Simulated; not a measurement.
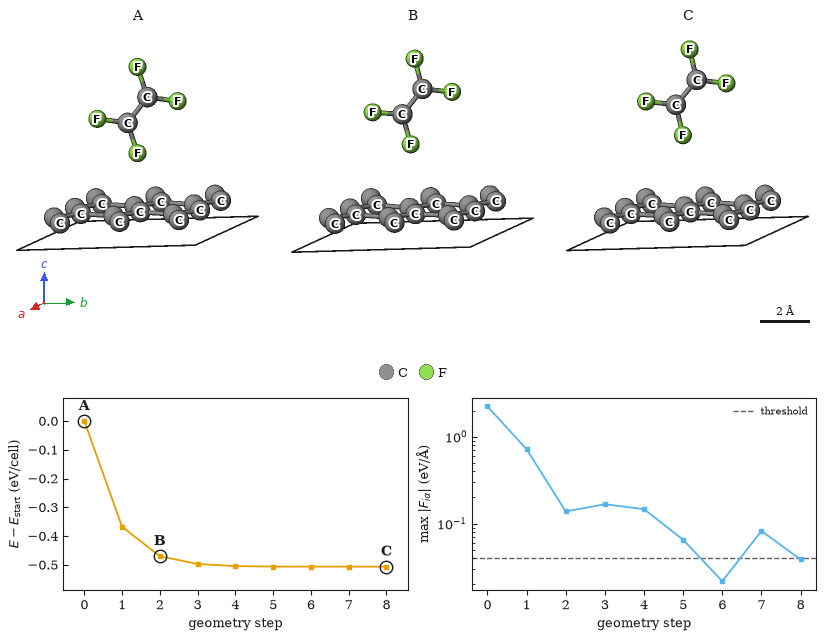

Frames of a constrained relaxation of a slab of composition C5F (cut from the R-3m phase), marked on the history of the run. Style: ball-and-stick. Shown: the cell of the calculation, outlined in the plane, without the vacuum (origin shifted), slightly off an axis.

Case: 1 C2F4 a cell, donor, over a bridge C-C site. The slab is the (0 0 1) face of C with C2F4 on it. 1 atoms are held fixed.

Computed with DFT PBE+D3(BJ), scalar-relativistic, plane waves, PAW.

Input
```yaml
crystal:
  lattice:
    - [7.3951485245, 0.0, 0.0]
    - [-3.6975742623, 6.404386487, 0.0]
    - [0.0, 0.0, 21.5809100061]
  atoms:
    - { symbol: C, position: [0.5555555556, 0.4444444444, 0.3706979918] }
    - { symbol: C, position: [0.5555555556, 0.7777777778, 0.3706979918] }
    - { symbol: C, position: [0.5555555556, 0.1111111111, 0.3706979918] }
    - { symbol: C, position: [0.8888888889, 0.4444444444, 0.3706979918] }
    - { symbol: C, position: [0.8888888889, 0.7777777778, 0.3706979918] }
    - { symbol: C, position: [0.8888888889, 0.1111111111, 0.3706979918] }
    - { symbol: C, position: [0.2222222222, 0.4444444444, 0.3706979918] }
    - { symbol: C, position: [0.2222222222, 0.7777777778, 0.3706979918] }
    - { symbol: C, position: [0.2222222222, 0.1111111111, 0.3706979918] }
    - { symbol: C, position: [0.4444444444, 0.2222222222, 0.370772595] }
    - { symbol: C, position: [0.4444444444, 0.5555555556, 0.370772595] }
    - { symbol: C, position: [0.4444444444, 0.8888888889, 0.370772595] }
    - { symbol: C, position: [0.7777777778, 0.2222222222, 0.370772595] }
    - { symbol: C, position: [0.7777777778, 0.5555555556, 0.370772595] }
    - { symbol: C, position: [0.7777777778, 0.8888888889, 0.370772595] }
    - { symbol: C, position: [0.1111111111, 0.2222222222, 0.370772595] }
    - { symbol: C, position: [0.1111111111, 0.5555555556, 0.370772595] }
    - { symbol: C, position: [0.1111111111, 0.8888888889, 0.370772595] }
    - { symbol: F, position: [0.0, 0.8333333333, 0.4782750126] }
    - { symbol: C, position: [0.0150495644, 0.7831997317, 0.5378878834] }
    - { symbol: F, position: [0.0610081787, 0.6301037674, 0.5496112074] }
    - { symbol: C, position: [-0.0150495644, 0.8834669349, 0.5845216908] }
    - { symbol: F, position: [0.0, 0.8333333333, 0.6441299279] }
    - { symbol: F, position: [-0.0610081787, 1.0365628993, 0.5727937331] }
basis:
  ecutwfc: 420
kpoints:
  mp_grid: { grid: [3, 3, 1] }
hamiltonian:
  xc: pbe
  dispersion: d3bj
scf:
  occupations: { method: gaussian, width: 0.05 }
output:
  forces: true
  eigenvalues: true
  write_density: true
  write_potential: true
  elf: true
  volumetric_format: npy
relax:
  adjacent_minimum: "off"
  f_tol: 0.04
  max_steps: 100
  constraints: [{ sites: [0] }]
efield:
  axis: 3
  dipole_correction: true
  ramp_width: 0.04
```

Command:
```bash
dft run input.yaml --threads 2 --pin off --max-ram 6144MiB --backend cpu --events-out ev --progress --plain --runs-dir out
```

Q: What happens along the run?

A: Over 8 geometry steps the energy falls by 0.506 eV per cell of the calculation. The largest force component goes from 2.2 to 0.039 eV/Å. The forces were under the threshold at step 6 (counted from 0), but the run went on from there. The atom that moves furthest is F19 (0.77 Å at 14° to the normal (+c side)). By element the largest moves are F 0.77 Å, C 0.75 Å. The lattice vectors keep their values. Near-neighbour distances that change, for instance: C20–F21 1.359 → 1.326 Å. Bond angles that change, for instance: F19–C20–F21 119.5° → 113.3°, F23–C22–F24 119.5° → 113.4°, C20–C22–F23 120.2° → 123.4°. From step 0 to 2: F atoms move most (0.39 Å), energy −0.470 eV per cell of the calculation. From step 2 to 8: F21 moves most (0.45 Å), energy −36.4 meV per cell of the calculation.

| step | E − E(0), meV/atom | largest force component, eV/Å |
| --- | --- | --- |
| 0 | 0.00 | 2.2244 |
| 1 | -15.32 | 0.7167 |
| 2 | -19.58 | 0.1379 |
| 3 | -20.71 | 0.1669 |
| 4 | -21.02 | 0.1465 |
| 5 | -21.08 | 0.0651 |
| 6 | -21.09 | 0.0217 |
| 7 | -21.09 | 0.0823 |
| 8 | -21.10 | 0.0386 |

Limits of the set-up: the periodic images lie only 7.4 Å apart, so the values are limited by the cell's size.

Run time: the PBE+D3(BJ) relaxation behind this (24 atoms in its input) took 4.1 min (wall time) on 2 threads of Intel Xeon Platinum 8259CL (Skylake/Cascade Lake), with a peak memory of 1.5 GiB. The host was shared, and the program was a development build.
